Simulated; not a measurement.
Input

```
crystal:
  lattice:
    - [-3.1846304049, 0.0, 0.0]
    - [0.0, 5.5159416646, 0.0]
    - [1.5923152025, -2.7579708323, -17.3349242269]
  atoms:
    - { symbol: Mo, position: [0.9995710218, -0.0004289782, -0.0008579565] }
    - { symbol: Mo, position: [0.5004289782, 0.5004289782, 0.0008579565] }
    - { symbol: S, position: [0.9587704347, 0.2840314165, 0.9092510534] }
    - { symbol: S, position: [0.4510764745, 0.7924821593, 0.910442765] }
    - { symbol: S, position: [0.5495193813, 0.8747803631, 0.0907489466] }
    - { symbol: S, position: [0.0406337095, 0.3820393943, 0.089557235] }
basis:
  ecutwfc: 420
kpoints:
  mp_grid: { grid: [8, 8, 8] }
hamiltonian:
  xc: pbe
  pseudopotentials: { kind: paw, paw: { folder: soft_1 } }
scf:
  occupations: { method: gaussian, width: 0.05 }
output:
  forces: true
  stress: true
  eigenvalues: true
  write_density: true
  write_potential: true
  elf: true
  volumetric_format: npy
```

Run with:

```sh
dft run input.yaml --threads 4 --pin off --max-ram 8192MiB --backend cpu --events-out ev --progress --plain --runs-dir out
```

Below, planes, directions and counts refer to the conventional cell (a = 6.37 Å, b = 34.67 Å, c = 3.18 Å, α = 90.00°, β = 120.00°, γ = 90.00°).

Space group Cm; a cell that goes back to a database of computed crystals (as listed there, or changed since), not necessarily the ambient phase; not relaxed (largest force 0.7 eV/Å); computed without spin polarisation; PAW files of the earlier set (soft_1).

The calculation used an electronic-structure code, DFT PBE, scalar-relativistic, plane waves, PAW.

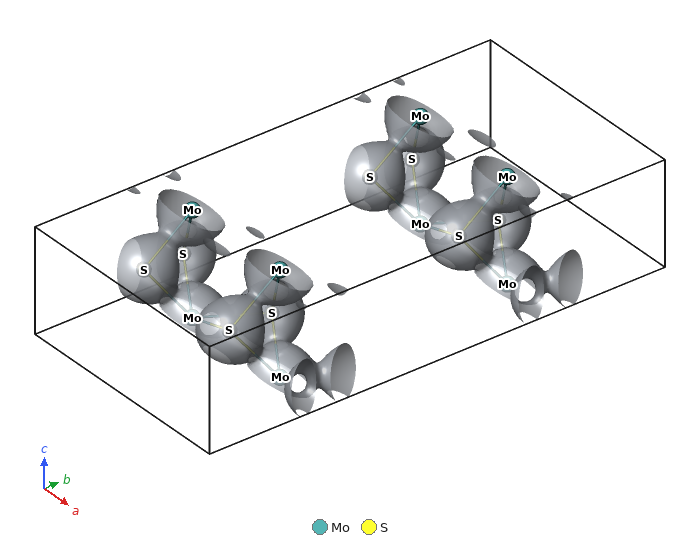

MoS₂. Isosurface of the valence charge density (pseudo) at 0.5 e/Å³ (grey), seen slightly off an axis. Sticks mark near contacts.

Question: How is the density connected at this value?

Answer: At this value the density is joined into sheets; it holds about 70 % of the electrons treated as valence (semicore included). It bridges the shortest Mo–S (2.38 Å) and Mo–S (2.43 Å) contacts, where the density stays above the isovalue. On the grid the lowest density along these lines, outside the cores, is 0.64 e/Å³ (Mo–S, 2.38 Å) and 0.58 e/Å³ (Mo–S, 2.43 Å).

Question: Does the calculation give a band gap?

Answer: It is gapped, with a Kohn–Sham gap of 1.7 eV on the k-point mesh, an upper bound to the gap of this method.

The PBE single point behind this (6 atoms in its input) took 23 s of wall time on 4 threads of Intel Xeon 6975P-C (Granite Rapids), with a peak memory of 1.3 GiB. The host was shared, and the program was a development build.
